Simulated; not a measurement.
**A Fermi-surface study of GaPt₃ (Pm-3m)**

```yaml
crystal:
  lattice:
    - [3.90988, 0.00000, 0.00000]
    - [0.00000, 3.90988, 0.00000]
    - [0.00000, 0.00000, 3.90988]
  atoms:
    - { symbol: Ga, position: [0.00000, 0.00000, 0.00000] }
    - { symbol: Pt, position: [0.00000, 0.50000, 0.50000] }
    - { symbol: Pt, position: [0.50000, 0.50000, 0.00000] }
    - { symbol: Pt, position: [0.50000, 0.00000, 0.50000] }
```

Level of theory: DFT PBE, scalar-relativistic, plane waves, PAW; levels and slopes on a dense k mesh at the converged density. No spin polarisation. The levels come from a k mesh of 30×30×30 points. Cell and positions as given, without relaxation (residual pressure 6 GPa). The cell comes from a database of computed structures, not from a measurement.

### 1. The sheets

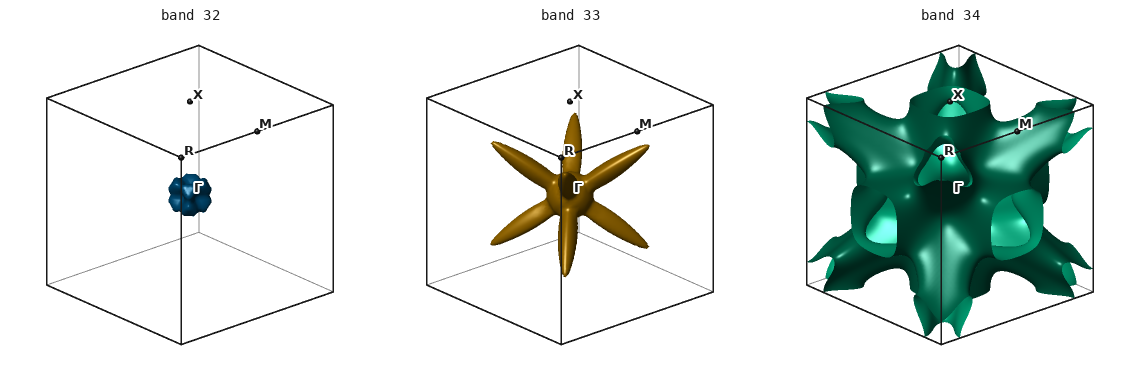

Fermi surface of this crystal. Each panel holds one band. The brighter face of a sheet looks towards empty states.

**Describe the Fermi surface sheet by sheet.**

Three bands cross the Fermi level; this is a three-dimensional metal. Two further bands (30 and 31) cross it only in tiny pockets, up to 95 meV deep, and are left out of the picture of the sheets.

Band 32: one hole pocket centred at Γ (0.33 % of the zone).
Band 33: one hole pocket centred at Γ (2.1 % of the zone).
Band 34: a multiply connected open sheet, with filled and empty regions both running through the repeated zones in all directions (the band is filled at M and empty at Γ, R and X).

### 2. Cuts and bands

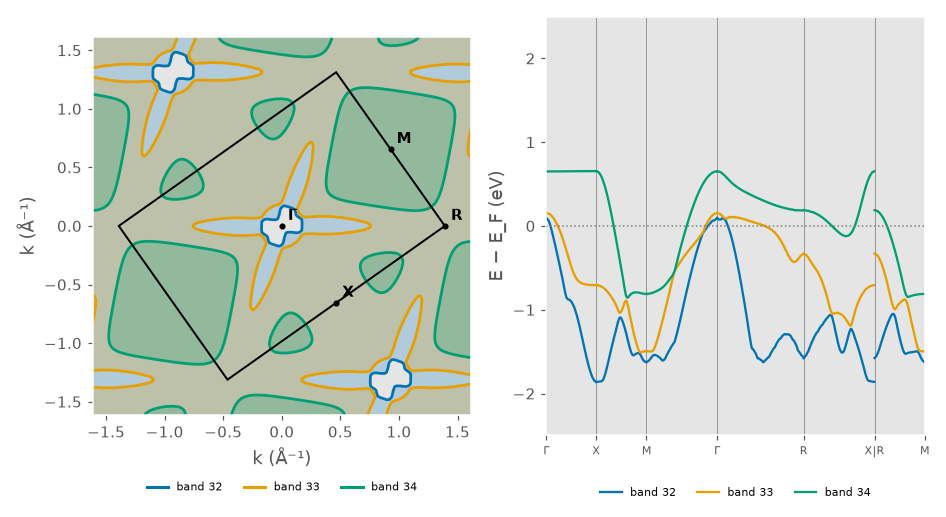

This crystal: cut through the Fermi surface in the plane through Γ, R and M, filled states shaded, and the bands that cross the Fermi level.

**Give each band's level at the labelled points, in eV from the Fermi level.**

| band | Γ | R | M | X |
| --- | --- | --- | --- | --- |
| band 32 | +0.10 | −1.58 | −1.62 | −1.86 |
| band 33 | +0.15 | −0.33 | −1.49 | −0.71 |
| band 34 | +0.65 | +0.19 | −0.81 | +0.66 |

Negative values are filled states.

### 3. Quantum oscillations

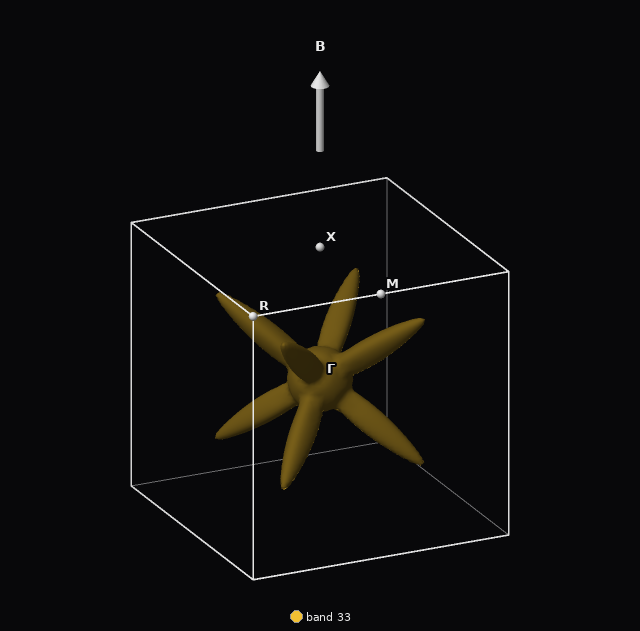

A band of this crystal with a closed pocket at the Fermi level (other bands may have more); the arrow B points along ⟨100⟩. One band is drawn. The brighter face of a sheet looks towards empty states. Conventional cell: a = 3.91 Å, b = 3.91 Å, c = 3.91 Å, α = 90.00°, β = 90.00°, γ = 90.00°.

**Estimate the largest cross-section normal to ⟨100⟩, and the quantum-oscillation frequency for a field along ⟨100⟩, of the pocket of band 33 at Γ.**

The hole pocket of band 33 at Γ: about 0.14 Å⁻², so F = ħA/2πe ≈ 1.4 kT; it holds 0.043 holes per cell.

### 4. Speeds

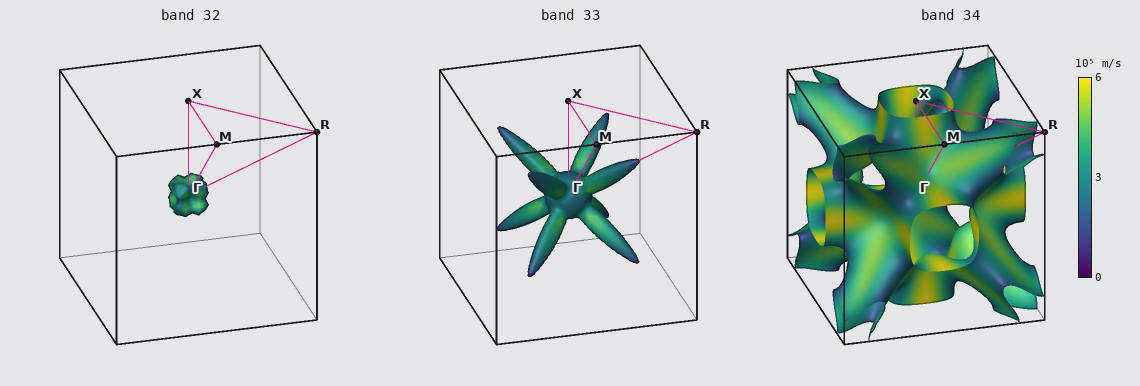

Fermi surface of this crystal, coloured by the Fermi speed.

**Give the range and mean of the Fermi speed for each band.**

Band 32: 1.5 to 5.2 × 10⁵ m/s over most of the sheet, 3.3 × 10⁵ m/s on average over states. Band 33: 2.0 to 4.5 × 10⁵ m/s over most of the sheet, 2.9 × 10⁵ m/s on average over states. Band 34: 1.9 to 5.3 × 10⁵ m/s over most of the sheet, 3.6 × 10⁵ m/s on average over states.

**Which of these bands adds most to the density of states at the Fermi level?**

Band 34, with 2.2 of 2.9 states/eV per cell.

Spin-orbit coupling is left out; with Pt it can split, shift or remove sheets. Necks and pockets thinner than about two mesh steps aren't resolved, so separate pockets may in truth be joined.

The run (self-consistency and the dense mesh) took 91 s on 1 thread of Arm Neoverse V1, with other jobs on the host, peak memory 1 GiB.
